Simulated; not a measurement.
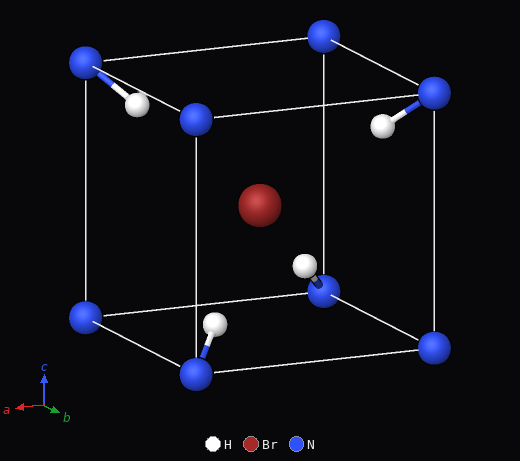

H4BrN, space group P-43m (No. 215), a = 4.000 Å, b = 4.000 Å, c = 4.000 Å, α = 90.00°, β = 90.00°, γ = 90.00°

```csv
site,Wyckoff,x,y,z
H,4e,0.1480,0.1480,0.1480
Br,1b,0.5000,0.5000,0.5000
N,1a,0.0000,0.0000,0.0000
```

Origin: a calculation's input that goes back to an entry of the Crystallography Open Database (an earlier step may have relaxed or displaced it).

Q: Compute the Voronoi cell of each site (no radii): faces and volume.

A:
```
site  faces above 1 % of the sphere  volume (Å³)  solid angle by neighbour (%)
   H                             14        11.42               H 50 N 25 Br 25
  Br                             16        16.46                    H 100 Br 0
   N                              4         1.87                         H 100
```

Weighted by multiplicity the volumes add up to the cell volume, 64.0 Å³.

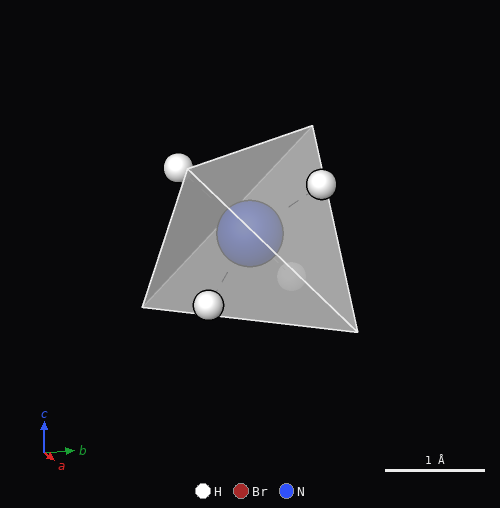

The computed Voronoi cell of N, with the neighbours that bound it.

The PBEsol single point behind this (18 atoms in its input) took 1.6 s on 4 threads (processor not recorded). Launch command: `dft run input.yaml --threads 4 --pin off --max-ram 5120MiB --backend cpu --events-out ev --progress --plain --runs-dir out`. The program was a development build.
